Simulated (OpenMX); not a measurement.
Input

```
System.CurrrentDirectory             ./
System.Name                          Se
DATA.PATH                            ./DFT_DATA13
level.of.stdout                      1
level.of.fileout                     1
Species.Number                       1
<Definition.of.Atomic.Species
  Se  Se7.0-s3p2d2           Se_PBE13
Definition.of.Atomic.Species>

Atoms.Number                         3
Atoms.SpeciesAndCoordinates.Unit     FRAC
<Atoms.SpeciesAndCoordinates
    1  Se    0.7746000000    0.7746000000    0.0000000000   3.000  3.000
    2  Se    0.0000000000    0.2254000000    0.6666666667   3.000  3.000
    3  Se    0.2254000000    0.0000000000    0.3333333333   3.000  3.000
Atoms.SpeciesAndCoordinates>

Atoms.UnitVectors.Unit               Ang
<Atoms.UnitVectors
     4.3662000000    0.0000000000    0.0000000000
    -2.1831000000    3.7812401180    0.0000000000
     0.0000000000    0.0000000000    4.9536000000
Atoms.UnitVectors>

scf.XcType                           GGA-PBE
scf.SpinPolarization                 off
scf.ElectronicTemperature            580.226
scf.energycutoff                     300.0
scf.maxIter                          100
scf.EigenvalueSolver                 band
scf.Kgrid                            7 7 7
scf.Mixing.Type                      rmm-diisk
scf.Init.Mixing.Weight               0.05
scf.Min.Mixing.Weight                0.001
scf.Max.Mixing.Weight                0.3
scf.Mixing.History                   25
scf.Mixing.StartPulay                8
scf.criterion                        1.0e-8
scf.stress.tensor                    on
MD.Type                              nomd
Band.dispersion                      on
Band.Nkpath                          9
<Band.kpath
   10   0.000000  0.000000  0.000000    0.500000  0.000000  0.000000  G M
    6   0.500000  0.000000  0.000000    0.333333  0.333333  0.000000  M K
   12   0.333333  0.333333  0.000000    0.000000  0.000000  0.000000  K G
    8   0.000000  0.000000  0.000000    0.000000  0.000000  0.500000  G A
   10   0.000000  0.000000  0.500000    0.500000  0.000000  0.500000  A L
    6   0.500000  0.000000  0.500000    0.333333  0.333333  0.500000  L H
   12   0.333333  0.333333  0.500000    0.000000  0.000000  0.500000  H A
    8   0.500000  0.000000  0.500000    0.500000  0.000000  0.000000  L M
    8   0.333333  0.333333  0.000000    0.333333  0.333333  0.500000  K H
Band.kpath>
```

Run with:

```sh
openmx Se.dat -nt 1 > Se.std
```

Below, planes, directions and counts refer to the conventional cell (a = 4.37 Å, b = 4.37 Å, c = 4.95 Å, α = 90.00°, β = 90.00°, γ = 120.00°).

Space group P3₁21; not relaxed (largest force 1.1 eV/Å); computed pressure about 4 GPa in this cell.

Theory: OpenMX 3.8.5, Kohn-Sham DFT of a periodic cell, PBE, OpenMX 2013 PBE set.

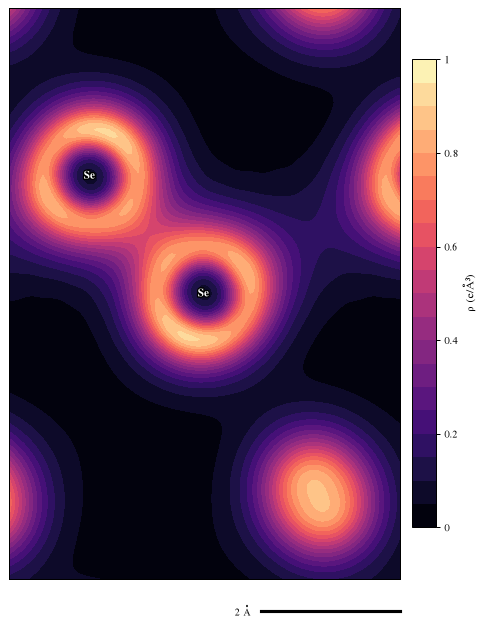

Se. Valence charge density (pseudo) on the (110) plane of the conventional cell.

The density is the valence pseudo-density of a pseudopotential calculation; it isn't the true density close to the nuclei.

Question: What does the map show?

Answer:
- Atoms in the plane: Se.
- Atoms just off the plane (Se, 0.7 Å away) can leave unmarked features too.
- Se–Se (2.37 Å): the density is about 0.59 e/Å³ at the midpoint.
- Between the atoms the lowest density in this plane is 0.01 e/Å³.

A run of the PBE band structure behind this (3 atoms in its input) took 2.9 min on one thread of Intel Xeon Platinum 8259CL (Skylake/Cascade Lake). The host was shared with other jobs, which can slow a run.
